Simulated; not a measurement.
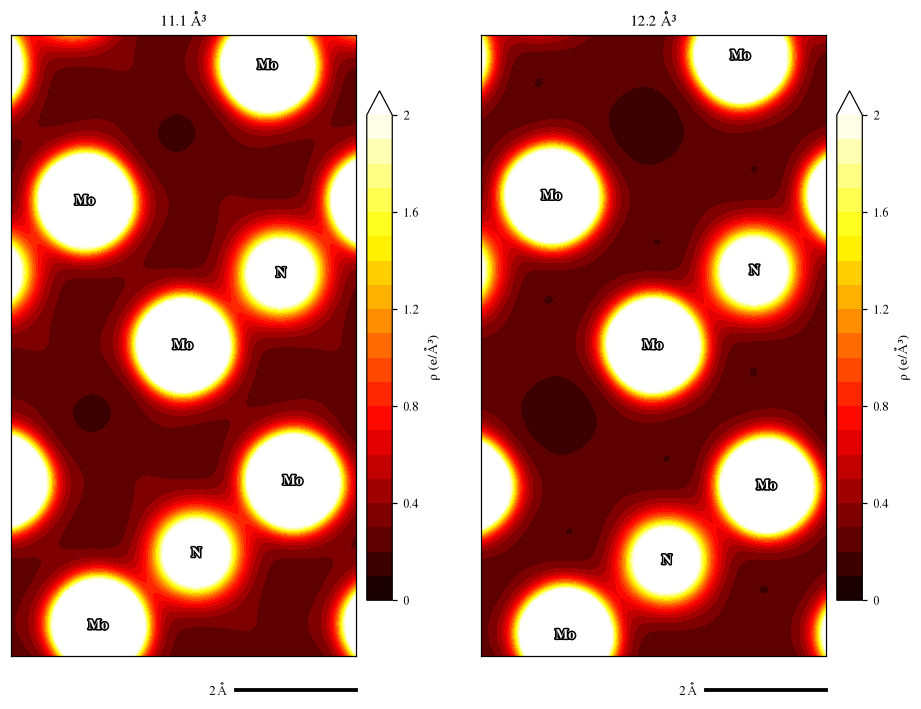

Mo2N. The valence pseudo-density of cells scaled evenly to different volumes (given per atom above each panel), on the (001) plane of each (indices in the axes of the cell below), at one length scale and on one colour scale.

Theory: Kohn-Sham DFT of a periodic cell, PBE, built-in PAW.

Core electrons are frozen (PAW), and the valence fields are smoothed inside the atomic spheres.

The largest cell:

```cif
data_structure
_symmetry_space_group_name_H-M 'P 1'
_symmetry_Int_Tables_number 1
_cell_length_a 5.0475
_cell_length_b 5.0475
_cell_length_c 5.0475
_cell_angle_alpha 130.139
_cell_angle_beta 130.139
_cell_angle_gamma 73.185
_cell_volume 73.38
loop_
_atom_site_label
_atom_site_type_symbol
_atom_site_fract_x
_atom_site_fract_y
_atom_site_fract_z
_atom_site_occupancy
Mo1 Mo 0.74200 0.74200 0.00000 1
Mo2 Mo 0.49200 0.99200 0.50000 1
Mo3 Mo 0.00800 0.50800 0.50000 1
Mo4 Mo 0.25800 0.25800 0.00000 1
N1 N 0.75000 0.25000 0.50000 1
N2 N 0.00000 0.00000 0.00000 1
```

| volume (Å³/atom) | Mo–N contact in the plane (Å) | ρ at its midpoint (e/Å³) | pressure (GPa) | 
| --- | --- | --- | --- |
| 11.05 | 2.022 | 0.838 | 35.7 | 
| 11.29 | 2.036 | ? | ? | 
| 12.23 | 2.091 | 0.714 | −2.2 | 

What values belong in the row with question marks?

Over the known rows ln ρ falls by 2.32 per Å of Mo–N distance (the line through the two), which gives 0.811 e/Å³ at 2.036 Å; the calculation gives 0.810 e/Å³. For the pressure, a straight line in volume between the neighbouring rows gives 28.0 GPa; the calculation gives 26.4, lower because pressure rises ever faster on compression.

Time and hardware: 3 timed runs behind this (PBE single point; inputs of 6 atoms) needed 14 to 16 s of wall time each, on 2 threads of AMD EPYC (Zen 3). Launch command: `dft run input.yaml --threads 2 --pin off --max-ram 5632MiB --backend cpu --events-out ev --progress --plain --runs-dir out`. The hosts were shared, and the program was a development build.
